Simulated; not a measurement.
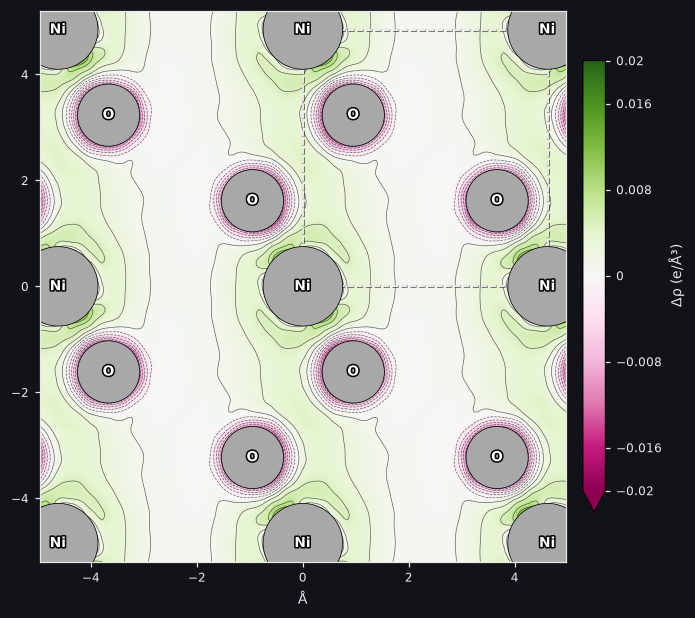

NiO$_{2}$. Difference of the valence pseudo-densities of two functionals at the same geometry, on the (110) plane of the calculation cell: PBEsol less PBE.

Space group P-3m1; a structure from a database of computed crystals, not necessarily the ambient phase; the program warned that a starting moment wasn't kept; spin-polarised, but the moments vanished.

Both computed with an electronic-structure code (plane waves, PAW), on the same k-point mesh. Grey discs cover the atomic cores.

```cif
data_structure
_symmetry_space_group_name_H-M 'P 1'
_symmetry_Int_Tables_number 1
_cell_length_a 2.7988
_cell_length_b 2.7988
_cell_length_c 4.6183
_cell_angle_alpha 90.000
_cell_angle_beta 90.000
_cell_angle_gamma 120.000
_cell_volume 31.33
loop_
_atom_site_label
_atom_site_type_symbol
_atom_site_fract_x
_atom_site_fract_y
_atom_site_fract_z
_atom_site_occupancy
Ni1 Ni 0.00000 0.00000 0.50000 1
O1 O 0.33333 0.66667 0.29396 1
O2 O 0.66667 0.33333 0.70604 1
```

What does the difference map show?

Answer. Against PBE, PBEsol gives more density around Ni (+0.005 e/Å³ on average at 1.0 Å from the nucleus) and a change of +0.005 e/Å³ at the midpoint of Ni–O.

Wall-clock times with 3 atoms in the input: PBEsol band structure, 5 s; PBE band structure, 5 s. They ran on 2 threads of Arm Neoverse V1. The times give a sense of scale, and aren't a controlled comparison. The hosts were shared with other jobs. The program was a development build.
